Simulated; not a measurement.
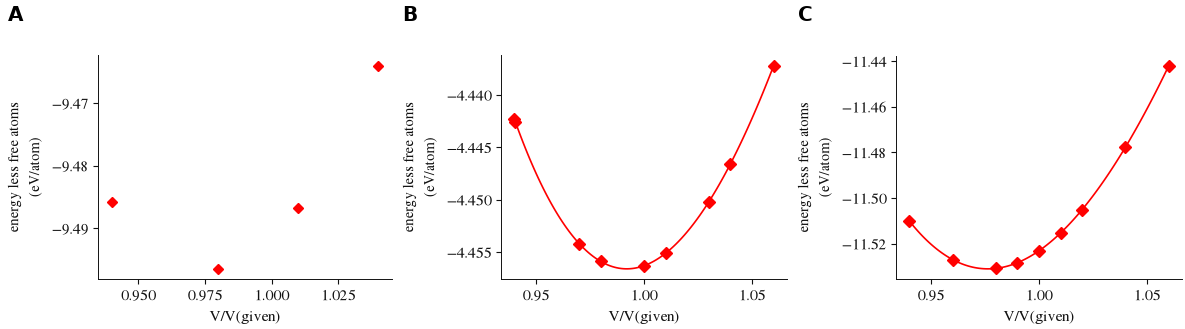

Each panel shows the energy less free atoms against V/V(given) for one of these solids: NbIr, P4/mmm (No. 123), 15.7 Å³/atom; Sn, Fd-3m (No. 227), 34.2 Å³/atom; TiO₂, I4_1/amd (No. 141), 11.4 Å³/atom.

How it was computed, with an electronic-structure code: periodic Kohn-Sham DFT of a crystal at fixed atoms, scaled to the stated factor times the given cell; pressure positive in compression, energy less spherical unpolarised free atoms. Level: LDA.

**Which panel belongs to which solid?**

A is TiO₂ (energy less free atoms from −9.4965 eV/atom to −9.4640 eV/atom); B is Sn (energy less free atoms from −4.4563 eV/atom to −4.4372 eV/atom, V0 33.92 Å³/atom, B0 44.3 GPa); C is NbIr (energy less free atoms from −11.5309 eV/atom to −11.4421 eV/atom, V0 15.3 Å³/atom, B0 296 GPa).

For NbIr, limits of the calculation: no spin-orbit coupling on heavy atoms; the atomic fractions, and in a volume scan the shape, are frozen while scaling, which makes layered, chain and framework solids too stiff.

For TiO₂, limits of the calculation: the atomic fractions, and in a volume scan the shape, are frozen while scaling, which makes layered, chain and framework solids too stiff.

Cost: 22 timed runs behind this (inputs of 2 to 6 atoms) took 9.5 to 81 s of wall time each (median 51 s), on 1 to 2 threads of various AMD EPYC, Arm Neoverse and Intel Xeon processors. The hosts were shared, so the times are rough. The program was a development build.
